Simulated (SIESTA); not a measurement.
## Energy of Cl along an even scaling of the cell

System: Cl (4 atoms in the cell).
Method: Kohn-Sham DFT of a periodic cell, PBEsol, PseudoDojo 0.4 standard, converted to PSML, no spin polarisation (SIESTA 5.4.2).

The 7 runs differ only in the geometry, by an even scaling of the cell at fixed fractional positions. The structure derives from an entry of the Crystallography Open Database.

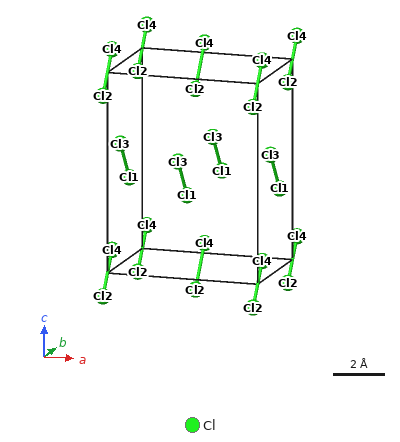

Figure 1. The structure of run 4 (ball-and-stick view of the cell 2 times as large as that of the calculation, set on its symmetry axes, seen slightly off an axis; atoms are numbered from 1 in the order of the input). An atom can appear more than once, as a periodic image.

**Input of run 4**
```
SystemName                      Cl
SystemLabel                     Cl
NumberOfSpecies                 1
NumberOfAtoms                   4
%block ChemicalSpeciesLabel
  1  17 Cl
%endblock ChemicalSpeciesLabel

LatticeConstant                 1.0 Ang
%block LatticeVectors
     3.1450000000    -2.2500000000     0.0000000000
     3.1450000000     2.2500000000     0.0000000000
     0.0000000000     0.0000000000     8.2100000000
%endblock LatticeVectors
AtomicCoordinatesFormat         Fractional
%block AtomicCoordinatesAndAtomicSpecies
     0.3700000000     0.6300000000     0.4000000000  1  Cl
     0.1300000000     0.8700000000     0.9000000000  1  Cl
     0.6300000000     0.3700000000     0.6000000000  1  Cl
     0.8700000000     0.1300000000     0.1000000000  1  Cl
%endblock AtomicCoordinatesAndAtomicSpecies

%block kgrid.MonkhorstPack
    7   0   0  0.0
    0   7   0  0.0
    0   0   4  0.0
%endblock kgrid.MonkhorstPack
XC.Functional                   GGA
XC.Authors                      PBEsol
PAO.BasisSize                   DZP
PAO.EnergyShift                 0.003 Ry
Mesh.Cutoff                     800 Ry
OccupationFunction              FD
ElectronicTemperature           0.05 eV
MaxSCFIterations                120
SCF.MustConverge                false
SCF.Mixer.Method                Pulay
SCF.Mixer.Weight                0.25
SCF.Mixer.History               8
SCF.DM.Tolerance                5.0e-05
SCF.H.Tolerance                 1.0e-03 eV
WriteForces                     true
Charge.Mulliken                 end
```

Command:
```bash
siesta < Cl.fdf > Cl.out 2>&1
```

Run 3 differs from it as follows:
```diff
-     3.1450000000    -2.2500000000     0.0000000000
-     3.1450000000     2.2500000000     0.0000000000
-     0.0000000000     0.0000000000     8.2100000000
+     3.1238919815    -2.2348988739     0.0000000000
+     3.1238919815     2.2348988739     0.0000000000
+     0.0000000000     0.0000000000     8.1548976686
```

**Results, with one run withheld**

| run | volume per atom (Å³) | free energy per atom, from the lowest run given (meV) | pressure (GPa) | gap on the mesh (eV) |
| --- | --- | --- | --- | --- |
| 1 | 27.305 | 2.76 | 1.14 | 2.64 |
| 2 | 27.886 | 0.00 | 0.41 | 2.56 |
| 3 | 28.467 | ? | ? | ? |
| 4 | 29.048 | 1.70 | −0.82 | 2.40 |
| 5 | 29.629 | 5.65 | −1.34 | 2.33 |
| 6 | 30.210 | 11.37 | −1.81 | 2.26 |
| 7 | 30.791 | 18.69 | −2.22 | 2.19 |

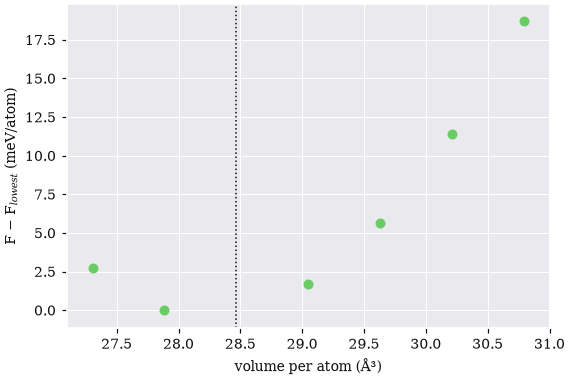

Figure 2. Free energy per atom of the runs given; the dotted line marks run 3.

Fit the runs given and predict run 3.

A cubic polynomial in V^(−2/3) (the Birch–Murnaghan form), fitted to the 6 runs given, misses them by under 0.01 meV per atom. With x = V^(−2/3) − 0.10570 Å⁻², it reads F = 1.9721 − 2251.9 x + 5.234e+05 x² + 1.2088e+06 x³ (meV per atom). At run 3 it gives −0.26 meV per atom, and the run itself gives −0.27. The slope of the fit gives a pressure −dF/dV of −0.25 GPa there, and the run prints −0.24 GPa. The fit has its minimum at 28.240 Å³ per atom, where V d²F/dV² gives 31.1 GPa. Cell shape and fractional positions are held, so this is the stiffness under even scaling; the relaxed bulk modulus wasn't computed and can be far lower in a crystal of layers, chains or molecules like this one. The gap on the mesh goes, without turning, from 2.64 eV in run 1 to 2.19 eV in run 7; run 3 has 2.48 eV. These are gaps of this functional on this mesh, which can miss the band edges; they aren't the measured gap.

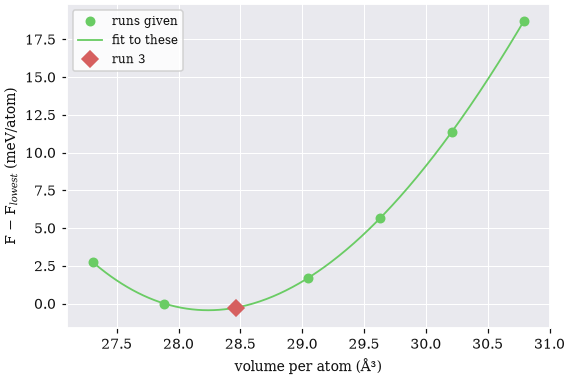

Figure 3. The fit and the withheld run.

**Some lines of the output (run 3)**
```
[...]
outcell: Cell volume (Ang**3)        :    113.8682
stepf: Fermi-Dirac step function
siesta: Etot    =     -1779.064921
siesta: FreeEng =     -1779.064921
        iscf     Eharris(eV)        E_KS(eV)     FreeEng(eV)     dDmax    Ef(eV) dHmax(eV)
siesta: E_KS(eV) =            -1779.3461
siesta: E_KS - E_eggbox =     -1779.3461
siesta: Etot    =     -1779.346054
siesta: FreeEng =     -1779.346054
siesta:         Fermi =      -5.268696
siesta: Cell volume =        113.868185 Ang**3
    Orbital volume contribution        =           1.765378 eV
```

Notes: Points of doubt noted for this run: mulliken charges mean little with such far-reaching orbitals. With a small basis of atomic orbitals these values can differ much from converged plane-wave results.

Run times: 7 timed runs behind this (PBEsol single point; inputs of 4 atoms) needed 32 to 36 s of wall time each (median 34 s), on one thread of Intel Xeon Platinum 8259CL (Skylake/Cascade Lake). The hosts were shared with other jobs, which can slow a run.
